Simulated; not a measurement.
**Ca₇ZnF₁₆: geometry relaxation (part 3 of 3)**

The same run, continued: Ca₇ZnF₁₆ (defect cell, 24 atoms in the cell); DFT PBE, scalar-relativistic, plane waves, PAW, no spin polarisation; cutoff 420 eV, 2×2×2 k-mesh, Gaussian smearing of 0.01 eV. The structure derives from a Materials Project entry. It belongs to a series of runs on one base structure; here: Zn on a Ca site (a), charge +0, atoms relaxed at the host's cell.

Geometry of the input (Å; fractional positions):
```
5.5118  -5.5118  0.0000
5.5118  0.0000  5.5118
0.0000  -5.5118  5.5118
Zn -0.0068  -0.0015  0.4909
Ca 0.0000  0.0000  0.0000
Ca -0.0000  0.5000  0.5000
Ca -0.0000  0.5000  0.0000
Ca 0.5000  0.0000  0.5000
Ca 0.5000  -0.0000  0.0000
Ca 0.5000  0.5000  0.5000
Ca 0.5000  0.5000  0.0000
F  0.1176  0.1395  0.6269
F  0.1198  0.1116  0.1442
F  0.1143  0.6278  0.6247
F  0.1250  0.6250  0.1250
F  0.6354  0.1307  0.6092
F  0.6250  0.1250  0.1250
F  0.6250  0.6250  0.6250
F  0.6250  0.6250  0.1250
F  0.3750  0.3750  0.8750
F  0.3750  0.3750  0.3750
F  0.3750  0.8750  0.8750
F  0.3836  0.8723  0.3651
F  0.8750  0.3750  0.8750
F  0.8838  0.3583  0.3796
F  0.8786  0.8596  0.8801
F  0.8673  0.8738  0.3840
```

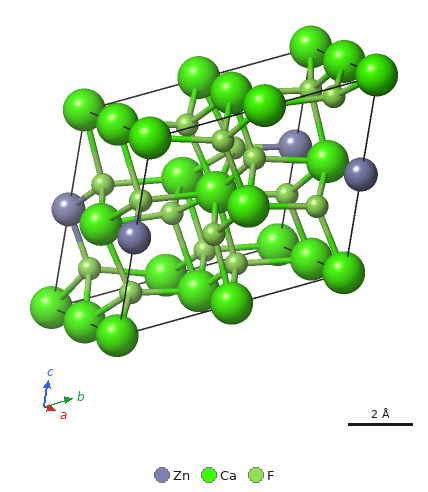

*The geometry at step 4 of the log (ball-and-stick view of the cell of the calculation, seen slightly off an axis).*

Trajectory as extended XYZ, continued:
```
24
Lattice="5.5118 -5.5118 0.0000 5.5118 0.0000 5.5118 0.0000 -5.5118 5.5118" Properties=species:S:1:pos:R:3:forces:R:3 step=2 energy=-29014.89999
Zn   -0.0158   -2.5984    2.7161   -0.0525  -0.1566  -0.0148
Ca    0.0076    0.0149   -0.0260   -0.0062  -0.0162  -0.0227
Ca    2.7304   -2.8074    5.4944    0.0618   0.1359  -0.0076
Ca    2.8063    0.0550    2.7904   -0.0830  -0.1388  -0.1620
Ca    2.7604   -5.5308    2.7365   -0.1613   0.0598   0.0818
Ca    2.7050   -2.8123    0.0292    0.1118   0.2254  -0.0668
Ca    5.4999   -5.5251    5.4985   -0.0300   0.0321   0.0999
Ca    5.4993   -2.7558    2.7477   -0.0072   0.0048   0.0129
F     1.3478   -4.1211    4.0947    0.0720   0.0358   0.0985
F     1.2919   -1.4103    1.4302   -0.0762  -0.1802   0.0433
F     4.2136   -4.0338    6.9339   -0.1672  -0.0974  -0.0269
F     4.1282   -1.3895    4.1574    0.0055   0.0936  -0.0839
F     4.1660   -6.9473    4.1033    0.1551   0.0228  -0.2047
F     4.1399   -4.1494    1.3609   -0.1159   0.0161  -0.0150
F     6.8735   -6.8976    6.8635    0.0003  -0.0638  -0.0151
F     6.8573   -4.1507    4.1261    0.1660   0.0052   0.1186
F     4.0800   -6.8798    6.8662    0.0223   0.0610   0.0795
F     4.1355   -4.1568    4.1202   -0.1018  -0.0300   0.0485
F     6.9128   -6.8980    9.6553   -0.0464  -0.0192  -0.0075
F     6.8227   -4.1274    6.9314    0.2283   0.0719  -0.0828
F     6.8806   -9.6860    6.9152    0.1601   0.0974  -0.1362
F     6.8676   -6.9232    4.0623   -0.1346  -0.0737   0.0183
F     9.6892   -9.5752    9.5963   -0.0979  -0.1188   0.1051
F     9.6466   -6.9200    6.9039    0.0976   0.0351   0.1399
24
Lattice="5.5118 -5.5118 0.0000 5.5118 0.0000 5.5118 0.0000 -5.5118 5.5118" Properties=species:S:1:pos:R:3:forces:R:3 step=3 energy=-29015.00772
Zn   -0.0585   -2.6775    2.7283    0.1106  -0.0552  -0.0584
Ca   -0.0499    0.0222   -0.0312    0.0763  -0.0905   0.0917
Ca    2.7367   -2.7091    5.5116    0.0065  -0.0507  -0.0255
Ca    2.7125   -0.0369    2.7271    0.1227   0.0921   0.3096
Ca    2.6942   -5.4416    2.7543    0.1939  -0.2235  -0.1449
Ca    2.7932   -2.7501   -0.0566   -0.1784  -0.2518   0.1985
Ca    5.5298   -5.4681    5.5411    0.1428  -0.1129  -0.0644
Ca    5.5095   -2.7640    2.7572    0.0465   0.0111   0.0160
F     1.2673   -4.0508    4.0143   -0.0816   0.1297  -0.0053
F     1.2774   -1.5053    1.5011   -0.0880  -0.0377  -0.0015
F     4.2725   -4.0114    7.0508    0.0026   0.0748   0.0315
F     4.1253   -1.4148    4.0796    0.0550  -0.0499  -0.0679
F     4.2302   -7.0485    3.9673   -0.0128   0.1057   0.0242
F     4.1702   -4.0952    1.4289    0.0063   0.0293   0.0337
F     6.8663   -6.9164    6.9145   -0.0575  -0.0262   0.0869
F     6.8704   -4.1335    4.1086   -0.0881   0.1080  -0.1339
F     4.0916   -6.8354    6.8119   -0.0602   0.0797  -0.0752
F     4.0888   -4.1904    4.2022   -0.0840  -0.0271   0.0898
F     6.9073   -6.8693    9.6801    0.0755   0.1251   0.0773
F     6.9394   -4.1831    6.8502    0.0657   0.0798  -0.1944
F     6.9459   -9.6926    6.8366    0.0130  -0.0571  -0.0859
F     6.8762   -6.8847    4.1659    0.0420   0.1090   0.0229
F     9.6074   -9.7003    9.7292   -0.1759  -0.0844  -0.1219
F     9.6426   -6.8688    6.8345   -0.1333   0.1224  -0.0031
24
Lattice="5.5118 -5.5118 0.0000 5.5118 0.0000 5.5118 0.0000 -5.5118 5.5118" Properties=species:S:1:pos:R:3:forces:R:3 step=4 energy=-29015.28536
Zn   -0.0198   -2.7396    2.7446    0.0565   0.0076   0.0361
Ca   -0.0465    0.0052   -0.0070    0.0779   0.0075  -0.0033
Ca    2.7482   -2.7080    5.5059    0.0035  -0.1022   0.0054
Ca    2.7370   -0.0107    2.7924    0.0223   0.0236  -0.1057
Ca    2.7455   -5.5025    2.7093    0.0260  -0.0079   0.1002
Ca    2.7549   -2.7887   -0.0104    0.0092   0.0907  -0.0049
Ca    5.5508   -5.5013    5.5131   -0.1246  -0.0137  -0.0149
Ca    5.5101   -2.7471    2.7515   -0.0147   0.0141  -0.0142
F     1.1536   -3.9252    3.9118    0.0127  -0.0391   0.0039
F     1.1788   -1.5922    1.5775    0.0255   0.0593  -0.0333
F     4.3411   -3.9307    7.1100   -0.0367  -0.0393  -0.0690
F     4.2025   -1.4720    4.0347    0.0012  -0.0117   0.0288
F     4.3179   -7.0980    3.9191   -0.0446   0.0155   0.0575
F     4.2187   -4.0413    1.4746    0.0257  -0.0018  -0.0098
F     6.8075   -6.9770    6.9756   -0.0056   0.0174  -0.0040
F     6.7912   -4.0447    4.0269   -0.0195  -0.0126   0.0065
F     4.0043   -6.7496    6.7504   -0.0003  -0.0260   0.0066
F     3.9836   -4.2740    4.2821    0.0124   0.0173  -0.0281
F     7.0052   -6.7552    9.7722   -0.0041  -0.0048  -0.0175
F     7.0436   -4.2736    6.7194    0.0299  -0.0965  -0.0163
F     7.0260   -9.7764    6.7377   -0.0296  -0.0179   0.0245
F     6.9974   -6.7604    4.2652    0.1002   0.0858   0.0663
F     9.4755   -9.8085    9.7955   -0.0298  -0.0291   0.0735
F     9.5192   -6.7542    6.7553   -0.0919   0.0609  -0.0875
24
Lattice="5.5118 -5.5118 0.0000 5.5118 0.0000 5.5118 0.0000 -5.5118 5.5118" Properties=species:S:1:pos:R:3:forces:R:3 step=5 energy=-29015.29780
Zn   -0.0073   -2.7509    2.7503    0.0009   0.0002  -0.0003
Ca   -0.0422    0.0017   -0.0055   -0.0096  -0.0017   0.0004
Ca    2.7480   -2.7204    5.5062    0.0005   0.0114   0.0011
Ca    2.7476    0.0005    2.7837    0.0005  -0.0004   0.0126
Ca    2.7490   -5.5110    2.7175   -0.0011   0.0002  -0.0145
Ca    2.7486   -2.7884   -0.0057   -0.0015  -0.0110   0.0009
Ca    5.5389   -5.5098    5.5066    0.0082  -0.0006   0.0011
Ca    5.5048   -2.7518    2.7503    0.0002  -0.0016   0.0014
F     1.1583   -3.9249    3.9191   -0.0005   0.0003  -0.0031
F     1.1645   -1.5849    1.5783   -0.0027  -0.0050   0.0039
F     4.3371   -3.9248    7.0952    0.0006  -0.0001   0.0009
F     4.2184   -1.4743    4.0342   -0.0020   0.0051   0.0040
F     4.3305   -7.0981    3.9212    0.0053  -0.0040  -0.0009
F     4.2237   -4.0384    1.4709   -0.0047  -0.0035  -0.0070
F     6.7895   -6.9847    6.9778    0.0020   0.0043  -0.0033
F     6.7842   -4.0392    4.0315    0.0028  -0.0003   0.0036
F     3.9899   -6.7508    6.7465   -0.0012   0.0007   0.0001
F     3.9826   -4.2751    4.2720    0.0055   0.0024  -0.0028
F     7.0180   -6.7509    9.7771    0.0010  -0.0013   0.0006
F     7.0444   -4.2930    6.7235    0.0007  -0.0029  -0.0018
F     7.0242   -9.7858    6.7422   -0.0031   0.0035   0.0030
F     7.0366   -6.7324    4.2840    0.0049   0.0028   0.0031
F     9.4745   -9.8069    9.8024   -0.0007  -0.0014   0.0026
F     9.4824   -6.7316    6.7281   -0.0053   0.0024  -0.0054
24
Lattice="5.5118 -5.5118 0.0000 5.5118 0.0000 5.5118 0.0000 -5.5118 5.5118" Properties=species:S:1:pos:R:3:forces:R:3 step=6 energy=-29015.29780
Zn   -0.0073   -2.7509    2.7503    0.0005   0.0004  -0.0004
Ca   -0.0422    0.0017   -0.0055   -0.0095  -0.0016   0.0003
Ca    2.7480   -2.7204    5.5062    0.0003   0.0114   0.0010
Ca    2.7476    0.0005    2.7837    0.0003  -0.0005   0.0127
Ca    2.7490   -5.5110    2.7175   -0.0013   0.0003  -0.0145
Ca    2.7486   -2.7884   -0.0057   -0.0015  -0.0111   0.0008
Ca    5.5389   -5.5098    5.5066    0.0083  -0.0005   0.0012
Ca    5.5048   -2.7518    2.7503    0.0004  -0.0015   0.0015
F     1.1583   -3.9249    3.9191   -0.0005   0.0004  -0.0031
F     1.1645   -1.5849    1.5783   -0.0028  -0.0051   0.0039
F     4.3371   -3.9248    7.0952    0.0007  -0.0001   0.0009
F     4.2184   -1.4743    4.0342   -0.0020   0.0051   0.0041
F     4.3305   -7.0981    3.9212    0.0053  -0.0040  -0.0010
F     4.2237   -4.0384    1.4709   -0.0048  -0.0035  -0.0071
F     6.7895   -6.9847    6.9778    0.0020   0.0043  -0.0034
F     6.7842   -4.0392    4.0315    0.0028  -0.0003   0.0037
F     3.9899   -6.7508    6.7465   -0.0013   0.0008   0.0001
F     3.9826   -4.2751    4.2720    0.0055   0.0024  -0.0028
F     7.0180   -6.7509    9.7771    0.0010  -0.0013   0.0007
F     7.0444   -4.2930    6.7235    0.0007  -0.0029  -0.0018
F     7.0242   -9.7858    6.7422   -0.0031   0.0034   0.0030
F     7.0366   -6.7324    4.2840    0.0050   0.0028   0.0031
F     9.4745   -9.8069    9.8024   -0.0007  -0.0013   0.0026
F     9.4824   -6.7316    6.7281   -0.0053   0.0024  -0.0055
```

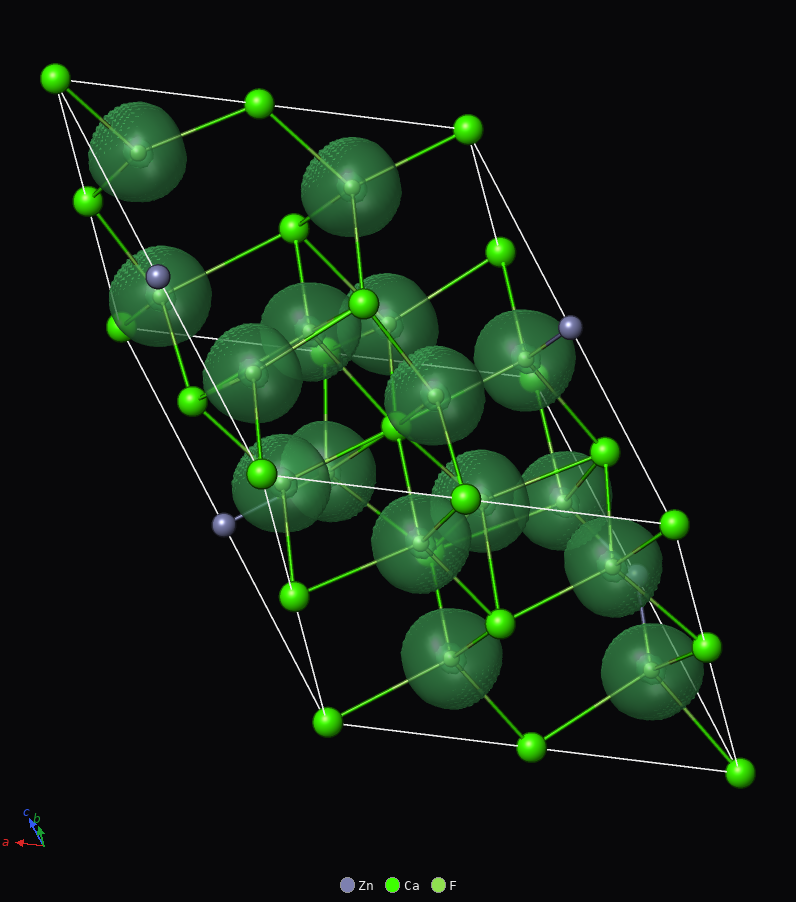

*Isosurface of the ELF at 0.65 (green), seen at an oblique angle. Core shells and regions of very low density are left out. Sticks mark near contacts. The outline is the calculation cell.*

Values along some short contacts: Zn–F (2.03 Å): the ELF is about 0.15 at the midpoint. The plotted fields are those of the smooth pseudo-waves, so they aren't physical inside the PAW spheres.

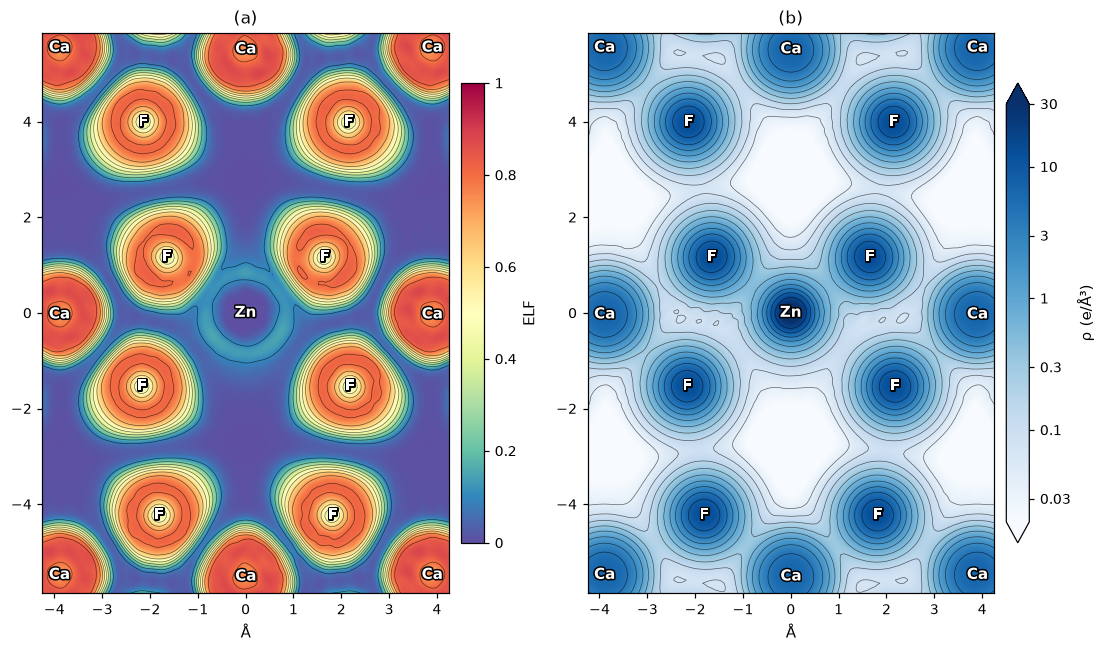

*(a) ELF; (b) valence electron density on the (011̄) plane of the calculation cell.*

The section cuts through Zn, Ca and F sites. Zn–F (2.03 Å): the density is about 0.46 e/Å³ at the midpoint; the ELF is about 0.15 at the midpoint. Ca–F (2.22 Å): ρ is about 0.33 e/Å³ halfway; the ELF peaks at about 0.80 in the valence shell of F, 0.6 Å from its nucleus, and drops to about 0.05 between the two atoms, which marks a closed-shell, largely ionic contact. Ca–F (2.29 Å): the density is about 0.27 e/Å³ at the midpoint; the ELF is about 0.05 at the midpoint (two separate closed shells). Ca–F (2.34 Å): ρ is about 0.24 e/Å³ halfway; the ELF is about 0.05 at the midpoint (two separate closed shells). Away from the nuclei the density in this plane falls to 0.006 e/Å³ at its lowest. The strong features right at Ca lie inside the PAW spheres (semicore, d or f shells) and say nothing about bonding.

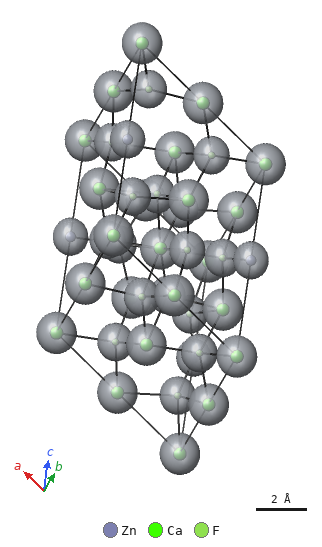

*Isosurface of the valence pseudo-density at 1 e/Å³ (grey), seen at an oblique angle. Sticks mark near contacts. The outline is the calculation cell.*

At this value the density breaks into separate islands; it holds about 75 % of the electrons treated as valence (semicore included). It is pinched off along the Zn–F (2.03 Å), Ca–F (2.22 Å), Ca–F (2.29 Å) and Ca–F (2.34 Å) contacts. On the grid the lowest density along these lines, outside the cores, is 0.46 e/Å³ (Zn–F, 2.03 Å), 0.32 e/Å³ (Ca–F, 2.22 Å), 0.27 e/Å³ (Ca–F, 2.29 Å) and 0.24 e/Å³ (Ca–F, 2.34 Å).

The PBE relaxation behind this (24 atoms in its input) took 34 s of wall time on 4 threads of Arm Neoverse V2, with a peak memory of 1.1 GiB. Command: `dft run input.yaml --threads 4 --pin off --max-ram 10240MiB --backend cpu --events-out ev --progress --plain --runs-dir out`. The machine was shared, so the time is rough. The program was a development build.
